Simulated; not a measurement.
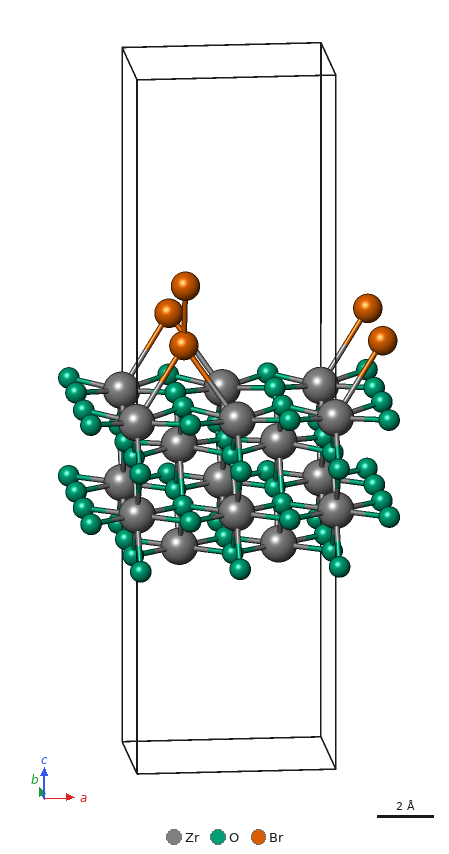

This ball-and-stick model is shown from the side at a slight tilt. Lines trace the edges of the simulation cell. Some neighbours outside the box are added.

Zr$_{4}$BrO$_{8}$, a = 7.23 Å, b = 5.12 Å, c = 25.81 Å, α = 90.00°, β = 90.00°, γ = 90.00°.

Method used: DFT PBE, scalar-relativistic, plane waves, PAW. It ran with plane-wave cutoff 420 eV, Brillouin-zone sampling on a 2×3×1 mesh, Gaussian smearing of 0.05 eV, no spin polarisation.

### Metal or not?

A semiconductor at this level, with a gap of 1.37 eV on the k-mesh (the true edges may lie between mesh points, so the gap can be somewhat smaller).

The structure was taken from a structure as deposited in the Crystallography Open Database, from which, or from its relaxed cell, a slab was cut and an adsorbate added. The atoms were relaxed in a fixed cell with the program, DFT PBE, scalar-relativistic, plane waves, PAW, but for twelve held in place.

Some atoms were held in place while the others relaxed, and force components of up to 4.4 eV/Å remain on the held ones.

Timing: the PBE relaxation behind this (26 atoms in its input) took 3.1 min of wall time on 4 threads of Intel Xeon Platinum 8259CL (Skylake/Cascade Lake), with a peak memory of 2.2 GiB. The host was shared with other jobs. The program was a development build.
